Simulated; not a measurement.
Run report: AlAs, geometry relaxation (part 1 of 3)

The run: geometry relaxation of AlAs (slab, 16 atoms in the cell). Method and program: DFT PBE+D3(BJ), scalar-relativistic, plane waves, PAW, no spin polarisation.

The structure derives from an entry of the Crystallography Open Database. The input holds or restrains some coordinates. It belongs to a series of runs on one base structure; here: clean slab, lower planes held.

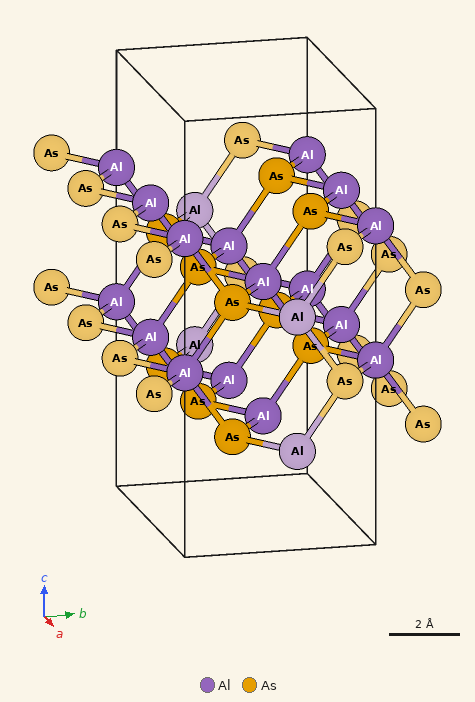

*The starting structure (ball-and-stick view of the cell of the calculation, with the vacuum cut short, seen slightly off an axis; neighbours outside the cell are drawn fainter). An atom can appear more than once, as a periodic image.*

**The input**
```yaml
crystal:
  lattice:
    - [8.0103882437, 0.0, 0.0]
    - [0.0, 5.664199847, 0.0]
    - [0.0, 0.0, 22.0077911828]
  atoms:
    - { symbol: Al, position: [0.25, 0.5, 0.3635076293] }
    - { symbol: Al, position: [0.75, 0.5, 0.3635076293] }
    - { symbol: As, position: [0.5, 0.25, 0.3635076293] }
    - { symbol: As, position: [0.0, 0.25, 0.3635076293] }
    - { symbol: Al, position: [0.5, 0.0, 0.4545025431] }
    - { symbol: Al, position: [0.0, 0.0, 0.4545025431] }
    - { symbol: As, position: [0.75, 0.75, 0.4545025431] }
    - { symbol: As, position: [0.25, 0.75, 0.4545025431] }
    - { symbol: Al, position: [0.75, 0.5, 0.5454974569] }
    - { symbol: Al, position: [0.25, 0.5, 0.5454974569] }
    - { symbol: As, position: [0.0, 0.25, 0.5454974569] }
    - { symbol: As, position: [0.5, 0.25, 0.5454974569] }
    - { symbol: Al, position: [0.0, 0.0, 0.6364923707] }
    - { symbol: Al, position: [0.5, 0.0, 0.6364923707] }
    - { symbol: As, position: [0.25, 0.75, 0.6364923707] }
    - { symbol: As, position: [0.75, 0.75, 0.6364923707] }
basis:
  ecutwfc: 420
kpoints:
  mp_grid: { grid: [2, 3, 1] }
hamiltonian:
  xc: pbe
  dispersion: d3bj
scf:
  occupations: { method: gaussian, width: 0.05 }
output:
  forces: true
  eigenvalues: true
  write_density: true
  write_potential: true
  elf: true
  volumetric_format: npy
relax:
  adjacent_minimum: "off"
  f_tol: 0.03
  max_steps: 70
  constraints: [{ sites: [0, 1, 2, 3, 4, 5, 6, 7] }]
efield:
  axis: 3
  dipole_correction: true
  ramp_width: 0.04
```

Machine: 4 threads of Arm Neoverse V2, 24 GiB of memory available, shared host.

Launch command:
```bash
dft run input.yaml --threads 4 --pin off --max-ram 10240MiB --backend cpu --events-out ev --progress --plain --runs-dir out
```

**Output**
```
Engine: dft, aarch64-unknown-linux-gnu
Pseudopotentials: kind: paw
Pseudopotential: Al, paw, valence charge 3, recommended cutoff 420 eV (normal), Al.paw
Pseudopotential: As, paw, valence charge 15, recommended cutoff 420 eV (normal), As.paw
Functional definition: PBE
  parameter kappa = 0.804
  parameter beta = 0.06672455060314922
  exchange = pbe_x(kappa = kappa, mu = beta*pi^2/3)
  correlation = pbe_c(beta = beta)
Crystal: 16 atoms, lattice volume = 998.547 Å³
Basis set: ecut = 420 eV, 19609 PW (Γ), exchange–correlation on 108×80×300 points (8 copies of the dense FFT grid, shifted against one another)
Bands: 88, of which v1, the nominal top of the filled ones, is band 72 counted from 1 (71 counted from 0)
Symmetry: 4 space group operations
k-points: 4 of 6 (time reversal used)
Non-local potential: Al, projectors of the file, l = 0: 2, l = 1: 2, l = 2: 1
Non-local potential: As, projectors of the file, l = 0: 2, l = 1: 2, l = 2: 3, l = 3: 1
PAW form: soft (Blöchl's): semilocal exchange-correlation on the pseudo side does not see the compensation charge
PAW one-centre angular grid: Al, 110 points (default); XC on 64 Gauss nodes
PAW one-centre angular grid: As, 590 points (default); XC on 64 Gauss nodes
Initial density: superposition of atomic densities (neutral atoms: chi_scale 0, normalization atom), corrected by the library's trained network
Initial wavefunctions: pseudopotential atomic-orbital guess
Functional: x = pbe(κ = 0.804, μ = 0.2195149727645171), c = pbe(β = 0.06672455060314922)
SCF iter   1: F=—  HF=-43153.625587 eV  |F-HF|=—  |Δ(HF+E_count)|=         —  Δρ=1.27e-3  dr2=3.84e-2  ethr=1.77e-3  p=0.000 e·Å  D=5.62e-14 V/Å  ΔV_dip=-0.00 eV  dr2_dipole=1.01e-9  V_vac-E_F(+/−)=4.52/4.52 eV  ⟨swp⟩=7.0  Hψ=1445  notcnv=0  defer=11
efield: sawtooth ramp at fractional position 0.9800 (placed from the atoms, in the widest stretch of the axis that holds none; the zero of the levels goes with the place), width 0.0400; the density the first Hamiltonian is built on has a dipole p = 0.000 e·Å; the dipole correction subtracts the counter field D = 5.62e-14 V/Å, which shifts the + side's vacuum level by -0.00 eV against the − side's; the planar-averaged density in the ramp window peaks in size at 1.2e-5 e/Å³
preconditioner: auto → Resta (q_TF=auto, 1.976 Å⁻¹)  ε∞=2.6  [insulator: Δε(μ)=0.838 eV  Ē_g=7.529 eV  σ=0.050 eV  W_gap=1.00  n_scr=134 (ndim 8)  ℏωp=9.4 eV  f_vac=0.563  D(μ)=0.00/eV (n_scr^D=0)  ε∞_Penn≈2.6  vacuum switching on, ρ_ref=4.1e-3 e/Å³]
SCF iter   2: F=—  HF=-43153.625607 eV  |F-HF|=—  |Δ(HF+E_count)|=   1.94e-5  Δρ=6.27e-4  dr2=5.76e-3  ethr=2.67e-5  p=0.000 e·Å  D=3.80e-6 V/Å  ΔV_dip=-0.00 eV  dr2_dipole=1.22e-9  V_vac-E_F(+/−)=4.44/4.44 eV  ⟨swp⟩=3.0  Hψ=823  notcnv=0  defer=25
SCF iter   3: F=—  HF=-43153.627917 eV  |F-HF|=—  |Δ(HF+E_count)|=   2.31e-3  Δρ=2.73e-4  dr2=1.28e-3  ethr=4.00e-6  p=-0.000 e·Å  D=-2.78e-6 V/Å  ΔV_dip=0.00 eV  dr2_dipole=6.61e-9  V_vac-E_F(+/−)=4.41/4.41 eV  ⟨swp⟩=2.0  Hψ=514  notcnv=0  defer=25
SCF iter   4: F=—  HF=-43153.628558 eV  |F-HF|=—  |Δ(HF+E_count)|=   6.41e-4  Δρ=6.94e-5  dr2=8.24e-5  ethr=8.90e-7  p=0.000 e·Å  D=1.19e-5 V/Å  ΔV_dip=-0.00 eV  dr2_dipole=9.29e-8  V_vac-E_F(+/−)=4.39/4.39 eV  ⟨swp⟩=2.8  Hψ=531  notcnv=0  defer=25
iter 5 did not close the SCF: its close was put off for the readings that it lacked (scf_convergence_deferred on its scf_iter line)
SCF iter   5: F=-43153.628625 eV  HF=-43153.628624 eV  |F-HF|=1.30e-6  |Δ(HF+E_count)|=   6.51e-5  Δρ=1.90e-5  dr2=9.32e-6  ethr=5.72e-8  p=-0.000 e·Å  D=-5.40e-5 V/Å  ΔV_dip=0.00 eV  dr2_dipole=2.08e-6  V_vac-E_F(+/−)=4.38/4.38 eV  ⟨swp⟩=2.0  Hψ=417  notcnv=0  defer=25
SCF iter   6: F=—  HF=-43153.628637 eV  |F-HF|=—  |Δ(HF+E_count)|=   1.30e-5  Δρ=1.70e-5  dr2=6.09e-5  ethr=6.47e-9  p=0.001 e·Å  D=2.12e-4 V/Å  ΔV_dip=-0.00 eV  dr2_dipole=3.15e-5  V_vac-E_F(+/−)=4.38/4.38 eV  ⟨swp⟩=2.0  Hψ=411  notcnv=0  defer=25  recentre
SCF iter   7: F=-43153.628630 eV  HF=-43153.628631 eV  |F-HF|=1.49e-7  |Δ(HF+E_count)|=   5.90e-6  Δρ=6.83e-6  dr2=1.50e-6  ethr=6.47e-9  p=-0.000 e·Å  D=-2.55e-5 V/Å  ΔV_dip=0.00 eV  dr2_dipole=4.60e-7  V_vac-E_F(+/−)=4.38/4.38 eV  ⟨swp⟩=19.0  Hψ=2889  notcnv=0
SCF 1 converged in 7 iterations: F = -43153.628630 eV  dr2 = 1.50e-6
  greatest PAW one-centre occupation: 0.999 electrons in one spin orbital (limit 2), on the As atom at site 15 (counted from 0), in its partial waves of l = 2
relax step   1: F+E_penalty+E_count = -43153.62863045 eV  Δ(F+E_penalty+E_count) = +0.000e0 eV  max|allowed force component| = 1.288e0 eV/Å  Δτ_max = 0.0000 Å  (7 SCF iters, dr2 threshold 2.25e-5 eV, accepted)
Initial density: handed on by an earlier stage of this run
Initial wavefunctions: those handed on with the density
iter 1 solved again at ethr=5.45e-5 eV; its pass at ethr=3.10e-3 eV (dr2=7.85e-2 eV) is discarded
SCF iter   1: F=—  HF=-43154.408611 eV  |F-HF|=—  |Δ(HF+E_count)|=         —  Δρ=2.45e-3  dr2=7.69e-2  ethr=5.45e-5  p=-0.000 e·Å  D=-2.54e-5 V/Å  ΔV_dip=0.00 eV  dr2_dipole=1.90e-3  V_vac-E_F(+/−)=4.33/4.33 eV  ⟨swp⟩=2.0  Hψ=1201  notcnv=0  defer=45
efield: sawtooth ramp at fractional position 0.9800 (handed on by an earlier solve), width 0.0400; the density the first Hamiltonian is built on has a dipole p = -0.000 e·Å; the dipole correction subtracts the counter field D = -2.54e-5 V/Å, which shifts the + side's vacuum level by +0.00 eV against the − side's; the planar-averaged density in the ramp window peaks in size at 1.8e-7 e/Å³
preconditioner: auto → Resta (q_TF=auto, 1.976 Å⁻¹)  ε∞=2.5  [insulator: Δε(μ)=1.035 eV  Ē_g=7.586 eV  σ=0.050 eV  W_gap=1.00  n_scr=134 (ndim 8)  ℏωp=9.4 eV  f_vac=0.568  D(μ)=0.00/eV (n_scr^D=0)  ε∞_Penn≈2.5  vacuum switching on, ρ_ref=4.2e-3 e/Å³]
SCF iter   2: F=—  HF=-43154.405474 eV  |F-HF|=—  |Δ(HF+E_count)|=   3.14e-3  Δρ=1.28e-3  dr2=1.80e-2  ethr=5.34e-5  p=-0.032 e·Å  D=-5.71e-3 V/Å  ΔV_dip=0.13 eV  dr2_dipole=3.15e-4  V_vac-E_F(+/−)=4.45/4.33 eV  ⟨swp⟩=2.0  Hψ=411  notcnv=0  defer=45
SCF iter   3: F=—  HF=-43154.412509 eV  |F-HF|=—  |Δ(HF+E_count)|=   7.03e-3  Δρ=5.77e-4  dr2=3.48e-2  ethr=1.25e-5  p=-0.004 e·Å  D=-8.03e-4 V/Å  ΔV_dip=0.02 eV  dr2_dipole=1.72e-2  V_vac-E_F(+/−)=4.39/4.37 eV  ⟨swp⟩=2.0  Hψ=438  notcnv=0  defer=45  recentre
SCF iter   4: F=—  HF=-43154.409155 eV  |F-HF|=—  |Δ(HF+E_count)|=   3.35e-3  Δρ=2.29e-4  dr2=4.15e-3  ethr=1.25e-5  p=-0.052 e·Å  D=-9.35e-3 V/Å  ΔV_dip=0.21 eV  dr2_dipole=1.61e-3  V_vac-E_F(+/−)=4.53/4.33 eV  ⟨swp⟩=2.0  Hψ=393  notcnv=0  defer=45
SCF iter   5: F=—  HF=-43154.409041 eV  |F-HF|=—  |Δ(HF+E_count)|=   1.14e-4  Δρ=1.04e-4  dr2=1.87e-4  ethr=2.88e-6  p=-0.042 e·Å  D=-7.68e-3 V/Å  ΔV_dip=0.17 eV  dr2_dipole=1.63e-5  V_vac-E_F(+/−)=4.52/4.35 eV  ⟨swp⟩=1.5  Hψ=386  notcnv=0  defer=45
SCF iter   6: F=-43154.409128 eV  HF=-43154.409117 eV  |F-HF|=1.08e-5  |Δ(HF+E_count)|=   7.61e-5  Δρ=4.05e-5  dr2=2.33e-5  ethr=6.94e-8  p=-0.044 e·Å  D=-8.01e-3 V/Å  ΔV_dip=0.18 eV  dr2_dipole=2.60e-7  V_vac-E_F(+/−)=4.52/4.35 eV  ⟨swp⟩=19.8  Hψ=3256  notcnv=0
SCF 2 converged in 6 iterations: F = -43154.409128 eV  dr2 = 2.33e-5
relax step   2: F+E_penalty+E_count = -43154.40912808 eV  Δ(F+E_penalty+E_count) = -7.805e-1 eV  max|allowed force component| = 8.315e-1 eV/Å  Δτ_max = 0.1949 Å  (6 SCF iters, dr2 threshold 1.00e-4 eV, accepted)
SCF iter   1: F=—  HF=-43154.767770 eV  |F-HF|=—  |Δ(HF+E_count)|=         —  Δρ=2.18e-3  dr2=5.82e-2  ethr=4.35e-4  p=-0.044 e·Å  D=-8.01e-3 V/Å  ΔV_dip=0.18 eV  dr2_dipole=2.14e-5  V_vac-E_F(+/−)=4.49/4.31 eV  ⟨swp⟩=4.2  Hψ=810  notcnv=0  defer=44
efield: sawtooth ramp at fractional position 0.9800 (handed on by an earlier solve), width 0.0400; the density the first Hamiltonian is built on has a dipole p = -0.044 e·Å; the dipole correction subtracts the counter field D = -8.01e-3 V/Å, which shifts the + side's vacuum level by +0.18 eV against the − side's; the planar-averaged density in the ramp window peaks in size at 1.5e-7 e/Å³
preconditioner: auto → Resta (q_TF=auto, 1.976 Å⁻¹)  ε∞=2.5  [insulator: Δε(μ)=1.055 eV  Ē_g=7.609 eV  σ=0.050 eV  W_gap=1.00  n_scr=134 (ndim 8)  ℏωp=9.4 eV  f_vac=0.571  D(μ)=0.00/eV (n_scr^D=0)  ε∞_Penn≈2.5  vacuum switching on, ρ_ref=4.2e-3 e/Å³]
SCF iter   2: F=—  HF=-43154.769723 eV  |F-HF|=—  |Δ(HF+E_count)|=   1.95e-3  Δρ=1.20e-3  dr2=1.87e-2  ethr=4.04e-5  p=-0.042 e·Å  D=-7.53e-3 V/Å  ΔV_dip=0.17 eV  dr2_dipole=2.56e-3  V_vac-E_F(+/−)=4.50/4.33 eV  ⟨swp⟩=2.0  Hψ=508  notcnv=0  defer=47
SCF iter   3: F=—  HF=-43154.778057 eV  |F-HF|=—  |Δ(HF+E_count)|=   8.33e-3  Δρ=5.54e-4  dr2=3.46e-2  ethr=1.30e-5  p=-0.100 e·Å  D=-1.82e-2 V/Å  ΔV_dip=0.40 eV  dr2_dipole=1.51e-2  V_vac-E_F(+/−)=4.69/4.29 eV  ⟨swp⟩=2.0  Hψ=426  notcnv=0  defer=47
SCF iter   4: F=—  HF=-43154.775428 eV  |F-HF|=—  |Δ(HF+E_count)|=   2.63e-3  Δρ=2.09e-4  dr2=2.72e-3  ethr=1.30e-5  p=-0.060 e·Å  D=-1.09e-2 V/Å  ΔV_dip=0.24 eV  dr2_dipole=1.12e-3  V_vac-E_F(+/−)=4.58/4.34 eV  ⟨swp⟩=2.0  Hψ=397  notcnv=0  defer=47
SCF iter   5: F=—  HF=-43154.775228 eV  |F-HF|=—  |Δ(HF+E_count)|=   1.99e-4  Δρ=7.43e-5  dr2=1.62e-4  ethr=1.89e-6  p=-0.071 e·Å  D=-1.29e-2 V/Å  ΔV_dip=0.28 eV  dr2_dipole=1.40e-6  V_vac-E_F(+/−)=4.62/4.34 eV  ⟨swp⟩=2.0  Hψ=397  notcnv=0  defer=47
SCF iter   6: F=-43154.775256 eV  HF=-43154.775255 eV  |F-HF|=6.80e-7  |Δ(HF+E_count)|=   2.67e-5  Δρ=2.94e-5  dr2=1.79e-5  ethr=3.00e-8  p=-0.072 e·Å  D=-1.31e-2 V/Å  ΔV_dip=0.29 eV  dr2_dipole=2.61e-7  V_vac-E_F(+/−)=4.62/4.33 eV  ⟨swp⟩=21.2  Hψ=3448  notcnv=0
SCF 3 converged in 6 iterations: F = -43154.775256 eV  dr2 = 1.79e-5
relax step   3: F+E_penalty+E_count = -43154.77525554 eV  Δ(F+E_penalty+E_count) = -3.661e-1 eV  max|allowed force component| = 3.189e-1 eV/Å  Δτ_max = 0.1948 Å  (6 SCF iters, dr2 threshold 4.32e-5 eV, accepted)
```
